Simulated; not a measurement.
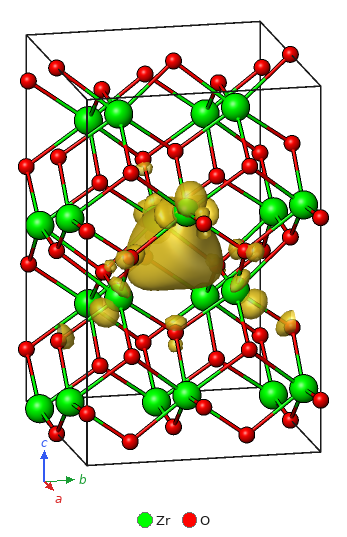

*An oxygen vacancy in ZrO2 (48-site supercell, relaxed). Density of the Kohn–Sham states between −0.85 and −0.61 eV from the Fermi level (set midway between the highest filled and lowest empty level), scaled to one electron: yellow surface at 0.02 1/Å³, in the supercell (defect at the centre) seen slightly off an axis.*

Host space group Pnma; k mesh 2×2×1, Gaussian smearing of 0.05 eV; spin-polarised. The host cell comes from a database of computed structures, not from a measurement. Periodic copies of the defect are only 6.9 Å apart, so its states may overlap. The defect started at one place with small seeded moments; other sites and spin states weren't tried.

All numbers below come from DFT PBE, scalar-relativistic, plane waves, PAW.

In a PAW calculation such maps are meaningful between the atoms, not at the nuclei.

### Describe this state.

The summed density of these states has much of its density in the empty site itself. Atomic cells share that density out among the neighbours: about 55 % lies on the four atoms within 2.3 Å of the site, out of 47. The largest shares are on two Zr atoms 2.2 Å from the site (30 % together), two Zr atoms 2.3 Å from the site (25 % together), two O atoms 2.5 Å from the site (10 % together) and one O atom 2.6 Å from the site (under 10 %).
Projected on a minimal set of atomic orbitals, a measure other than the cells, its character is Zr 4d (65 %), O 2p (15 %) and Zr 5s (15 %).
The window holds 2 spin-orbitals, filled.
The perfect supercell's gap on this k mesh is 4.2 eV (semilocal functionals narrow gaps, and a coarse mesh can miss the band edges).

Run times: 96 s (state densities), 5.8 s (perfect supercell) and 2 min (neutral defect), on 4 threads of Intel(R) Xeon(R) Platinum 8488C (Sapphire Rapids) (shared host).
